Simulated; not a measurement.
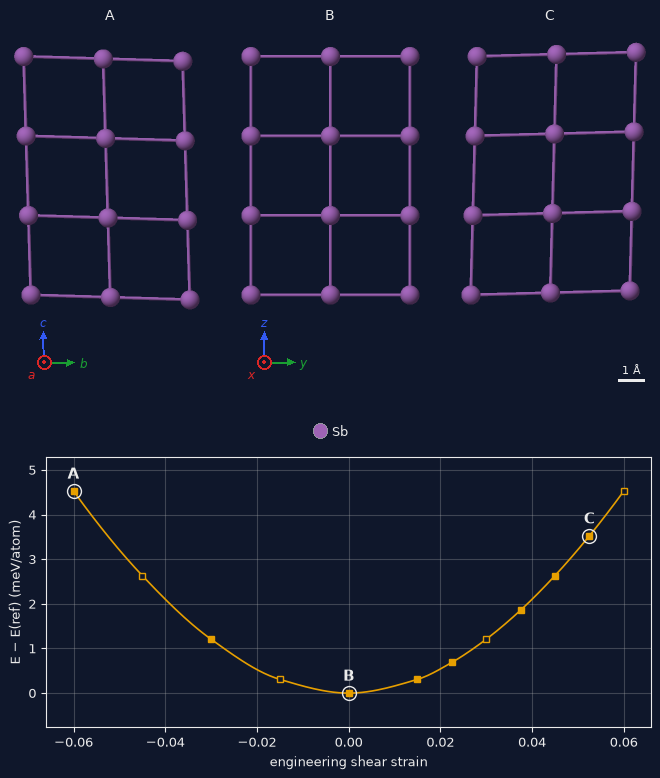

A crystal of Sb (Pm-3m): the cell is strained in shear in the yz plane, with the atoms kept at their fractional coordinates. x, y and z are the Cartesian axes of the input. The lettered frames are marked on the plot. Hollow markers are points alike by symmetry, not computed again. The picture is a ball-and-stick view of the cell of the calculation, repeated 3 × 2 × 3 with one cell outlined, seen along the a axis.

Theory: DFT PBEsol, scalar-relativistic, plane waves, PAW. Set-up: plane-wave cutoff 420 eV; k-point mesh 16 × 16 × 16; occupations gaussian; smearing width 0.15 eV; no spin polarisation. Energies (free energies at the smearing named) are counted from the cell as listed in its source, which wasn't relaxed.

Q: What does the scan show?

A: The lowest computed point lies at the strain 0.00 (0.00 meV/atom). The end points stand at 4.53 meV/atom (−0.06) and 4.53 meV/atom (0.06). The unrelaxed reference is under a pressure of −4.9 GPa. The distortion takes the space group from Pm-3m to Cmmm. At the strain −0.06 the cell of the drawing goes b 3.160 → 3.161 Å, c 3.160 → 3.161 Å, α 90.0° → 93.4°.

Timing: 8 of the runs behind this (PBEsol single point) needed 4.9 to 21 s of wall time each (median 21 s), on one thread of Arm Neoverse V1 (where recorded). Some hosts were shared, and the program was a development build.
